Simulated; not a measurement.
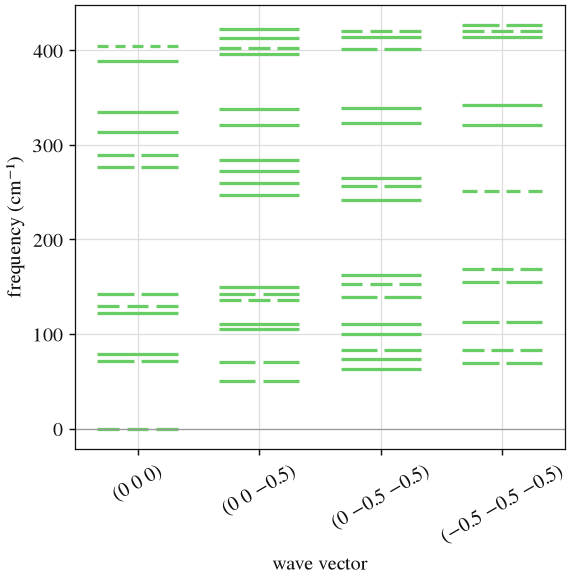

The picture above shows the phonon frequencies at several wave vectors (in fractions of the reciprocal vectors of the given cell) for InP₃, space group R-3m (No. 166). Imaginary frequencies are drawn as negative.

The given structure:
```xyz
8
Lattice="3.7165 2.1457 3.2769 -3.7165 2.1457 3.2769 0.0000 -4.2914 3.2769" Properties=species:S:1:pos:R:3 pbc="T T T"
In    0.0000    0.0000    2.6889
In    0.0000    0.0000    7.1419
P     2.0562   -1.1871    5.9998
P     0.0000    2.3743    5.9998
P    -2.0562   -1.1871    5.9998
P    -2.0562    1.1871    3.8310
P     2.0562    1.1871    3.8310
P     0.0000   -2.3743    3.8310
```

Calculation: harmonic phonon frequencies at the irreducible points of a q mesh with atoms at rest in the given cell, q in fractions of the reciprocal cell vectors, no long-range term at q = 0, imaginary frequencies are negative, the first points where there are many; plane waves with PAW datasets. Level: PBEsol, no spin polarisation.

wave cutoff 420 eV; k mesh 6×6×6; occupations Fermi–Dirac; smearing width 0.15 eV; pressure 0 GPa; phonon method linear response; q mesh 2×2×2.

### Is the structure dynamically stable by these modes?

No frequency is imaginary, so the structure is stable to these displacements at the wave vectors computed.

### Where does the highest mode lie?

The highest mode among the wave vectors computed lies at 426.2 cm⁻¹, at (−0.5 −0.5 −0.5).

Limits of the calculation: levels loosely converged; metal sensitive to the k mesh; phonon interpolation lacks quadrupole term.

Time and hardware: the PBEsol phonon run behind this took 4.7 min (wall time) on 4 threads of Intel Xeon Platinum 8375C (Ice Lake), with a peak memory of 1.9 GiB. Launch command: `dft run input.yaml --threads 4 --pin off --max-ram 12288MiB --backend cpu --events-out ev --progress --plain --runs-dir out`. The host was shared with other jobs. The program was a development build.
